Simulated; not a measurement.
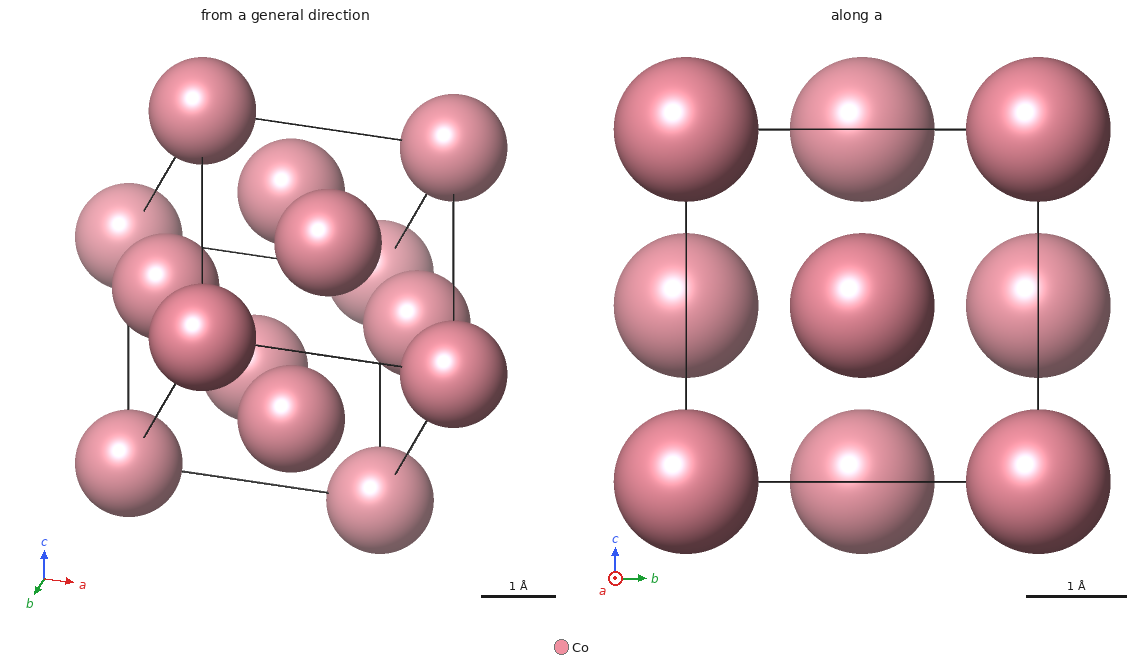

View from a general direction and along the a axis, drawn as a spheres-only model. Thin lines show the conventional unit cell, with boundary atoms drawn in all their periodic places.

How many atoms are there in one cell?

Answer. 4 (cobalt), counting shared atoms by their share.

State the space group and its number.

Answer. Fm-3m (No. 225), with Co on 4a.

Give the prototype.

Answer. Face-centred cubic (Cu type).

The initial geometry was a measured structure from the Crystallography Open Database. Earlier steps of the study may have refined or changed the cell and positions. It was run through an electronic-structure code as a DFT input.

At this level of theory the cell isn't at rest (stretched, at -5 GPa), so its distances can differ from those at equilibrium, the more so the softer the solid.

The run behind this took 8.3 s on 2 threads of Arm Neoverse V1. Launch command: `dft run input.yaml --threads 2 --pin off --max-ram 5120MiB --backend cpu --events-out ev --progress --plain --runs-dir out`. The host was shared, and the program was a development build.
